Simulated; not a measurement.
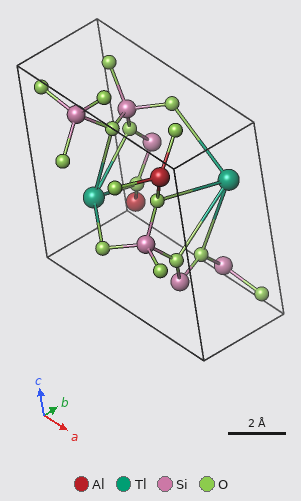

Starting frame of a dynamics run of a 26-atom cell of AlTlSi3O8. It starts from the last geometry of an earlier run, with fresh velocities. Style: ball-and-stick. Shown: the simulation cell, slightly off an axis. Bonds to atoms that aren't drawn are left out.

These are results of DFT PBE-D3(BJ), scalar-relativistic, plane waves, PAW, not measurements.

Input
```yaml
crystal:
  lattice:
    - [7.4304878575, 0.0, 0.0]
    - [-1.8283836638, 7.6366544421, 0.0]
    - [-2.2306253988, -3.5656713849, 7.0262705716]
  atoms:
    - { symbol: Al, position: [0.15110118, 0.85949788, 0.15870965] }
    - { symbol: Al, position: [0.73425485, 0.24510604, 0.75227033] }
    - { symbol: Tl, position: [0.17457325, 0.350426, 0.31814535] }
    - { symbol: Tl, position: [0.88428241, 0.78490649, 0.68735124] }
    - { symbol: Si, position: [0.32309711, 0.64992334, 0.78762915] }
    - { symbol: Si, position: [0.31207816, 0.89647256, 0.54816248] }
    - { symbol: Si, position: [0.63343706, 0.44694769, 0.1024752] }
    - { symbol: Si, position: [0.59145299, 0.19108633, 0.33747816] }
    - { symbol: Si, position: [0.19875139, 0.25835976, 0.78668774] }
    - { symbol: Si, position: [0.71060476, 0.84884698, 0.1301642] }
    - { symbol: O, position: [0.22163305, 0.6921365, 0.96555833] }
    - { symbol: O, position: [0.18312012, 1.04574001, 0.58636756] }
    - { symbol: O, position: [0.78688601, 0.42038794, -0.01776723] }
    - { symbol: O, position: [0.7476832, 0.059782, 0.31612771] }
    - { symbol: O, position: [0.22993703, 0.77793637, 0.31384631] }
    - { symbol: O, position: [0.33377133, 0.42930809, 0.74442776] }
    - { symbol: O, position: [0.64782677, 0.30993206, 0.56682166] }
    - { symbol: O, position: [0.67430479, 0.67295999, 0.21168033] }
    - { symbol: O, position: [0.92789526, 0.88800192, 0.0908362] }
    - { symbol: O, position: [-0.00168086, 0.23071338, 0.82875263] }
    - { symbol: O, position: [0.26731316, 0.73510107, 0.63361814] }
    - { symbol: O, position: [0.6917663, 0.35166111, 0.26887058] }
    - { symbol: O, position: [0.36169195, 0.05993709, 0.2252473] }
    - { symbol: O, position: [0.38798818, 0.30304251, -0.034116] }
    - { symbol: O, position: [0.55416517, 0.99800266, 0.65857139] }
    - { symbol: O, position: [0.56680916, 0.78298874, 0.91398612] }
basis:
  ecutwfc: 420.0
kpoints:
  mp_grid: { grid: [1, 1, 1] }
hamiltonian:
  xc: pbe
  dispersion: d3bj
scf:
  occupations: { method: fermi_dirac, width: 0.05 }
  lower_state_search: "off"
md:
  timestep: 1
  n_steps: 390
  ensemble: nvt_nose_hoover
  temperature: 1950.0
  initial_velocities: maxwell_boltzmann
  seed: 485620
  nose_hoover: { tau: 50.0, chain_length: 3 }
```

Launched with:
```bash
dft run input.yaml --threads 1 --pin off --max-ram 3072MiB --backend cpu --events-out ev --progress --plain --runs-dir out
```

### Predict how the run goes.

The mean temperature in the second half is 1834 K (standard deviation 231 K). The potential energy in the second half lies on average 64.4 meV per atom above the first frame. Root-mean-square distances from the starting positions over the second half, with the common drift of all atoms taken out: Tl 1.13 Å, O 0.46 Å, Al 0.33 Å, Si 0.31 Å. Against the typical shortest distance between atoms in the first frame, about 1.6 Å these are large excursions, but over 390 fs one can't yet tell strong vibration from the start of diffusion. 1 of the 26 free atoms end more than three quarters of that spacing from the start.

Along the run (each row but the first and the last is the mean over the interval that it begins):

```csv
time (fs),potential energy (meV/atom),T (K)
0.0,0.0,1950
48.0,49.1,1943
96.0,104.5,2231
144.0,104.6,2273
192.0,106.7,1911
240.0,70.2,1946
288.0,67.8,1705
336.0,26.2,1787
384.0,17.0,1673
```

The paths of the atoms:

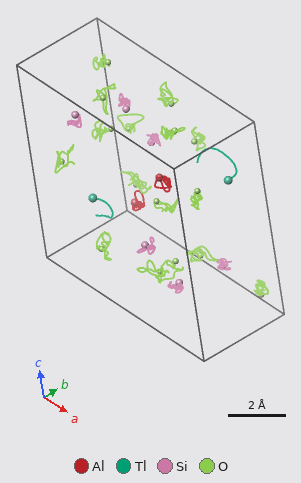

Cost: 11 min on 1 thread of Intel(R) Xeon(R) 6975P-C (Granite Rapids) (shared host), peak memory 0.65 GiB.
